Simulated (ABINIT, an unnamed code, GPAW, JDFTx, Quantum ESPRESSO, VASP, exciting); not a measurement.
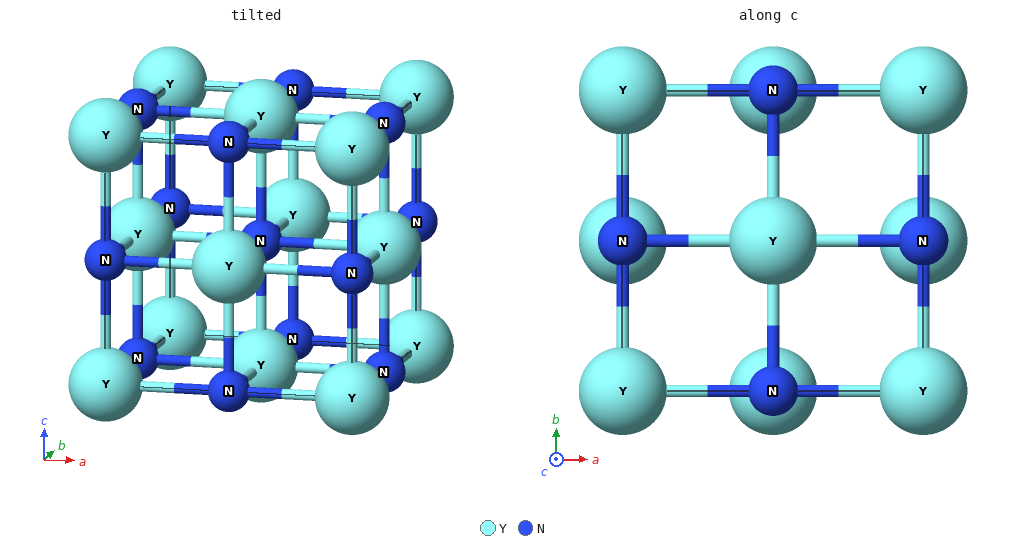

YN, rock salt (NaCl type), space group Fm-3m (No. 225), a = 4.877 Å, b = 4.877 Å, c = 4.877 Å, α = 90.00°, β = 90.00°, γ = 90.00° (14.50 Å³/atom). Drawn in the ball-and-stick manner and seen slightly off an axis and along the c axis. The edges of the conventional unit cell are marked. The cell is a structure as deposited in the Crystallography Open Database.

The cell was scaled uniformly, at fixed shape and fractional positions, in eight programs or potential sets. Alike in all runs: functional PBE; k mesh 9 × 9 × 9 on the run's cell of 2 atoms; occupations fermi-dirac, width 0.05 eV; no spin polarisation; no spin-orbit coupling.

Energies from exciting (all-electron):

```tsv
volume (Å³/atom)	E − E(lowest point) (meV/atom)
13.630	50.34
13.920	26.98
14.210	11.35
14.500	2.58
14.790	0.00
15.080	3.11
15.370	11.28
```

What equilibrium volume and bulk modulus do these points give?

V0 = 14.77 Å³/atom (a0 = 4.907 Å), B0 = 159 GPa and B0′ = 4.2. V0 lies 1.9 % above the volume of the cell as given.

The same fit in all programs:

| program | V0 (Å³/atom) | a0 (Å) | B0 (GPa) | B0′ |
| --- | --- | --- | --- | --- |
| exciting (all-electron) | 14.77 | 4.907 | 159 | 4.2 |
| unnamed-code LAPW (all-electron) | 14.76 | 4.906 | 159 | 4.2 |
| Quantum ESPRESSO (SSSP 1.3 efficiency) | 14.75 | 4.905 | 159 | 4.2 |
| VASP (PBE potentials, release 64 Y_sv, N) | 14.75 | 4.905 | 159 | 4.2 |
| unnamed code (unnamed-code PAW soft_1) | 14.76 | 4.906 | 159 | 4.2 |
| GPAW (PAW data 1.2.1) | 14.69 | 4.899 | 160 | 4.1 |
| JDFTx (PseudoDojo 0.5 standard) | ? | ? | ? | ? |
| ABINIT (JTH PAW PBE v2.0) | 14.76 | 4.906 | 159 | 4.5 |

Estimate the row of JDFTx (PseudoDojo 0.5 standard).

V0 = 14.76 Å³/atom, a0 = 4.906 Å, B0 = 159 GPa and B0′ = 4.2. The other rows span 14.69 to 14.77 Å³/atom and 159 to 160 GPa.

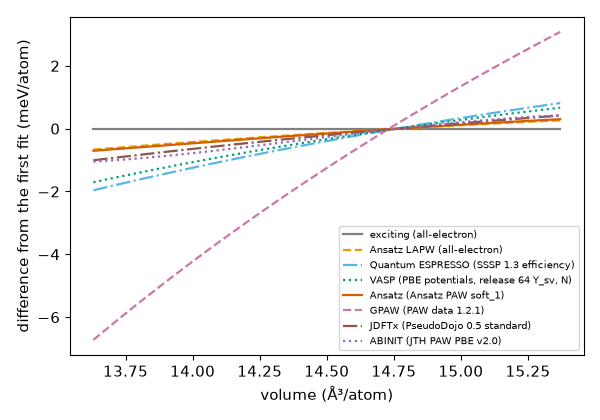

Each fitted curve, counted from its own minimum, less that of exciting (all-electron). With one functional throughout, the spread comes from potentials, basis sets and numerical settings; B0′ is uncertain by a few tenths over so narrow a range.

Wall time of the runs with 2 atoms in the input, where recorded: PBE equation of state in the unnamed code (2 runs), 7.6 to 42 s each on one thread. The times give a sense of scale. The hosts were shared with other jobs. The unnamed code was a development build. The version of Quantum ESPRESSO was 7.5.
